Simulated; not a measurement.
## Run report: YZr7O16, single-point calculation (part 2 of 2)

Continued. System: YZr7O16 (defect cell, 24 atoms in the cell). Method: DFT, RPBE, plane waves, PAW, spin-polarised; cutoff 930 eV, 2×2×2 k-mesh, Gaussian smearing of 0.01 eV, collinear spins. The structure derives from a Materials Project entry.

Geometry of the input (Å; fractional positions):
```
-5.1158  -5.1158  0.0000
-5.1158  0.0000  -5.1158
0.0000  -5.1158  -5.1158
Y  0.4999  0.4974  0.0014
Zr 1.0018  0.4955  0.0003
Zr 0.4986  0.9988  -0.0001
Zr 0.9978  0.9949  0.0041
Zr 0.5027  0.4994  0.4993
Zr 1.0016  0.4958  0.5031
Zr 0.4987  0.9988  0.5032
Zr 1.0000  0.9973  0.5016
O  0.3882  0.3845  0.3838
O  0.8454  0.3571  0.3978
O  0.3597  0.8422  0.4000
O  0.8964  0.8960  0.3468
O  0.3866  0.3858  0.8441
O  0.8823  0.3397  0.8897
O  0.3427  0.8797  0.8881
O  0.8983  0.8945  0.8612
O  0.1460  0.1420  0.1279
O  0.5973  0.1022  0.1500
O  0.1048  0.5953  0.1506
O  0.6485  0.6466  0.0989
O  0.1451  0.1433  0.5839
O  0.6263  0.0805  0.6473
O  0.0822  0.6240  0.6467
O  0.6492  0.6456  0.6062
```

### Output, continued
```
--- Forces (eV/Å), atoms counted from 1 ---
  atom   1  Y      0.00186674     0.00216996    -0.00215997
  atom   2  Zr     0.00118825    -0.00482891    -0.00288333
  atom   3  Zr    -0.00221746     0.01344124    -0.00189684
  atom   4  Zr    -0.01246485    -0.00431041    -0.00517765
  atom   5  Zr     0.01334746    -0.00298644     0.00898604
  atom   6  Zr    -0.00352859     0.00212416     0.00556668
  atom   7  Zr     0.00005391    -0.00364791     0.00082328
  atom   8  Zr    -0.00259891     0.00690379     0.00234817
  atom   9  O     -0.01049169     0.00776839    -0.00434530
  atom  10  O      0.00283408     0.00412260    -0.01511368
  atom  11  O      0.00279647    -0.00201629     0.00538345
  atom  12  O     -0.00308235     0.00381930     0.01214292
  atom  13  O     -0.01246662    -0.00441972     0.00287808
  atom  14  O      0.01160506     0.00793423     0.00221401
  atom  15  O      0.01173762    -0.00398321    -0.00298620
  atom  16  O     -0.00285986    -0.00350682    -0.00551071
  atom  17  O     -0.00274157     0.00277383    -0.00065442
  atom  18  O     -0.00321533     0.00213474    -0.00312335
  atom  19  O     -0.00678627    -0.00640468     0.00415279
  atom  20  O      0.00532503     0.00354756     0.00317763
  atom  21  O     -0.00074224    -0.00398012    -0.00904789
  atom  22  O      0.00535644    -0.00301623    -0.00073648
  atom  23  O      0.00146760    -0.00444399     0.01025103
  atom  24  O      0.00562039    -0.00919413    -0.00428924
  max |Σ_I F_I| component: 3.30e-6 eV/Å
--- Band table (eV; the first three rows and the last of 16) ---
  k-point 0 ↑: bands = ["-36.1667", "-36.1537", "-36.1387", "-36.1289", "-36.0110", "-35.8655", "-35.8633", "-28.0721", "-14.7223", "-14.7218", "-14.7168", "-14.6941", "-14.6006", "-14.5583", "-14.5533", "-14.2357", "-14.1628", "-14.1592", "-14.1469", "-14.1456", "-14.1150", "-14.0992", "-14.0352", "-14.0252", "-14.0248", "-13.9915", "-13.9754", "-13.9468", "-13.9459", "-8.5301", "-8.5298", "-8.5035", "-6.4486", "-5.5658", "-5.5622", "-5.5087", "-5.4150", "-5.2493", "-5.0640", "-5.0596", "-4.4549", "-4.3975", "-4.3884", "-4.3870", "-4.2274", "-4.0396", "-4.0142", "-4.0129", "6.0987", "6.1476", "6.2373", "6.5833", "6.7337", "6.7361", "7.3892", "7.3952", "7.5704", "7.6023", "7.6622", "7.8170", "7.8235", "7.8347", "8.5836", "8.5848", "8.6308", "8.7312", "8.8223", "8.8225", "9.0217", "9.0319", "9.0872", "9.2368", "9.2574", "9.3854", "9.3982", "9.5086", "9.9649", "10.0055", "10.0266", "10.0546", "10.0657", "10.1229", "10.2208", "10.2334", "10.2813", "10.3210", "10.3222", "10.3379", "10.4471", "10.4483", "10.9358", "10.9529", "11.0919", "11.1050", "11.1089", "11.1853", "15.5310", "15.8967", "15.9041", "15.9636", "16.2147", "16.2221", "16.2410", "16.2533", "16.2896", "16.3050", "16.3795", "16.4376", "16.7739", "16.8424", "17.6721", "17.6786", "17.7894", "17.9187", "18.2040", "18.2076", "18.2146", "18.2196", "18.4848", "18.5667"]
  k-point 1 ↑: bands = ["-36.1586", "-36.1571", "-36.1362", "-36.1347", "-36.0115", "-35.8655", "-35.8644", "-28.0723", "-14.6486", "-14.6110", "-14.5874", "-14.5730", "-14.4834", "-14.4218", "-14.3794", "-14.3658", "-14.3274", "-14.3088", "-14.2318", "-14.1666", "-14.1512", "-14.1428", "-14.1261", "-14.1227", "-14.0527", "-14.0425", "-13.9979", "-13.9921", "-13.9542", "-8.6523", "-8.5603", "-8.5438", "-5.7998", "-5.6854", "-5.1223", "-5.0912", "-5.0697", "-5.0334", "-4.9383", "-4.8962", "-4.7109", "-4.6632", "-4.5936", "-4.5511", "-4.4598", "-4.4223", "-4.3178", "-4.2894", "6.7957", "6.8518", "6.9211", "7.0011", "7.0595", "7.0684", "7.1973", "7.2269", "7.2981", "7.3713", "7.7980", "7.9187", "8.0234", "8.0653", "8.1182", "8.1366", "8.1729", "8.1887", "8.3241", "8.3295", "8.3480", "8.3589", "8.3782", "8.5773", "9.7539", "9.8049", "9.8504", "9.9969", "10.0266", "10.0536", "10.0712", "10.1364", "10.1462", "10.2433", "10.2612", "10.2986", "10.3198", "10.4131", "10.4494", "10.4730", "10.5472", "10.5725", "10.6211", "10.6981", "10.7563", "10.8036", "10.8499", "10.9872", "16.0062", "16.0498", "16.1527", "16.2188", "16.2280", "16.2378", "16.4101", "16.4637", "16.5101", "16.5384", "16.6245", "16.6515", "16.6594", "16.7479", "17.8769", "17.9336", "18.0156", "18.0901", "18.1285", "18.2582", "18.5141", "18.7310", "18.9630", "18.9800"]
  k-point 2 ↑: bands = ["-36.1584", "-36.1572", "-36.1361", "-36.1348", "-36.0115", "-35.8650", "-35.8648", "-28.0723", "-14.6481", "-14.6110", "-14.5874", "-14.5735", "-14.4837", "-14.4223", "-14.3793", "-14.3663", "-14.3272", "-14.3090", "-14.2321", "-14.1653", "-14.1507", "-14.1434", "-14.1261", "-14.1225", "-14.0522", "-14.0426", "-13.9980", "-13.9921", "-13.9545", "-8.6533", "-8.5601", "-8.5431", "-5.7995", "-5.6851", "-5.1206", "-5.0904", "-5.0710", "-5.0352", "-4.9375", "-4.8973", "-4.7112", "-4.6625", "-4.5923", "-4.5522", "-4.4607", "-4.4234", "-4.3179", "-4.2878", "6.7960", "6.8517", "6.9226", "7.0019", "7.0587", "7.0678", "7.1973", "7.2273", "7.2968", "7.3728", "7.7998", "7.9215", "8.0215", "8.0643", "8.1184", "8.1373", "8.1730", "8.1876", "8.3243", "8.3275", "8.3487", "8.3592", "8.3780", "8.5758", "9.7550", "9.8040", "9.8494", "9.9957", "10.0248", "10.0513", "10.0750", "10.1377", "10.1481", "10.2442", "10.2598", "10.3020", "10.3176", "10.4138", "10.4500", "10.4735", "10.5488", "10.5710", "10.6243", "10.6969", "10.7519", "10.8029", "10.8496", "10.9869", "16.0078", "16.0504", "16.1548", "16.2146", "16.2302", "16.2386", "16.4075", "16.4611", "16.5101", "16.5410", "16.6234", "16.6493", "16.6598", "16.7476", "17.8774", "17.9345", "18.0162", "18.0868", "18.1262", "18.2624", "18.5107", "18.7274", "18.9682", "18.9793"]
  k-point 7 ↓: bands = ["-36.1629", "-36.1620", "-36.1408", "-36.1394", "-36.0153", "-35.8701", "-35.8690", "-28.0718", "-14.6483", "-14.6122", "-14.5873", "-14.5730", "-14.4852", "-14.4247", "-14.3824", "-14.3696", "-14.3307", "-14.3125", "-14.2346", "-14.1690", "-14.1556", "-14.1457", "-14.1325", "-14.1288", "-14.0577", "-14.0472", "-14.0030", "-13.9967", "-13.9600", "-8.6406", "-8.5519", "-8.5339", "-5.7071", "-5.5925", "-5.0217", "-4.9913", "-4.9710", "-4.9380", "-4.8380", "-4.8040", "-4.6131", "-4.5624", "-4.4946", "-4.4525", "-4.3612", "-4.3199", "-4.2307", "-4.1990", "6.8853", "6.9259", "6.9596", "7.0615", "7.1080", "7.1364", "7.2638", "7.2727", "7.3702", "7.4172", "7.8847", "7.9954", "8.0942", "8.1577", "8.1779", "8.1965", "8.2463", "8.2488", "8.3841", "8.4064", "8.4303", "8.4316", "8.4546", "8.6481", "9.8311", "9.8904", "9.9320", "10.0879", "10.0965", "10.1175", "10.1546", "10.2012", "10.2547", "10.3169", "10.3580", "10.3705", "10.4297", "10.5107", "10.5387", "10.5658", "10.6339", "10.6705", "10.7442", "10.7865", "10.8982", "10.9201", "10.9732", "11.1389", "16.0072", "16.0599", "16.1530", "16.2228", "16.2370", "16.2404", "16.4055", "16.4620", "16.5212", "16.5511", "16.6248", "16.6592", "16.6689", "16.7631", "17.8839", "17.9405", "18.0294", "18.0939", "18.1367", "18.2673", "18.5191", "18.7346", "18.9829", "18.9921"]
```

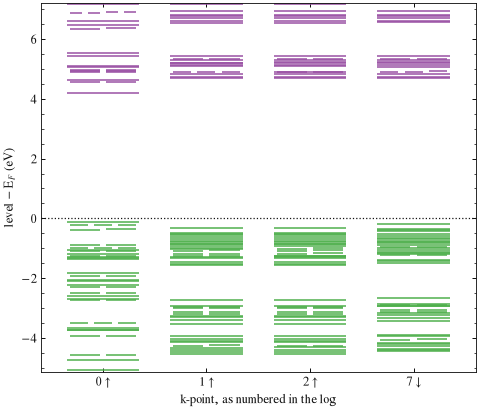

Figure 1. Kohn–Sham levels near the Fermi level (dotted) at the few k-points that the log prints; levels within 0.02 eV of each other stand side by side. The system is metallic on the full mesh.

### Key numbers

```json
{"quantity": "outcome", "value": "converged"}
{"quantity": "electrons treated", "value": "191"}
{"quantity": "free energy", "value": "−42339.9224 eV"}
{"quantity": "Fermi energy", "value": "11.323 eV"}
{"quantity": "gap on the k-point mesh", "value": "none (metallic)"}
{"quantity": "net moment of the cell", "value": "1.00 μB"}
{"quantity": "integrated absolute moment", "value": "1.15 μB"}
{"quantity": "largest force (length of the vector)", "value": "0.016 eV/Å"}
{"quantity": "wall time", "value": "40 s (CPU time 2.6 min)"}
{"quantity": "peak memory", "value": "3.6 GiB"}
```

### Notes

Settings noted for this run: hamiltonian.pseudopotentials set to {"kind": "paw", "source": "dft"}; hamiltonian.xc set to rpbe (from pbe); basis.ecutwfc removed. The k-point mesh may be coarse for a cell of this size, so the results may not be converged.

Hardware used: 4 threads of Intel Xeon Platinum 8259CL (Skylake/Cascade Lake). The host was shared with other jobs. The program was a development build.
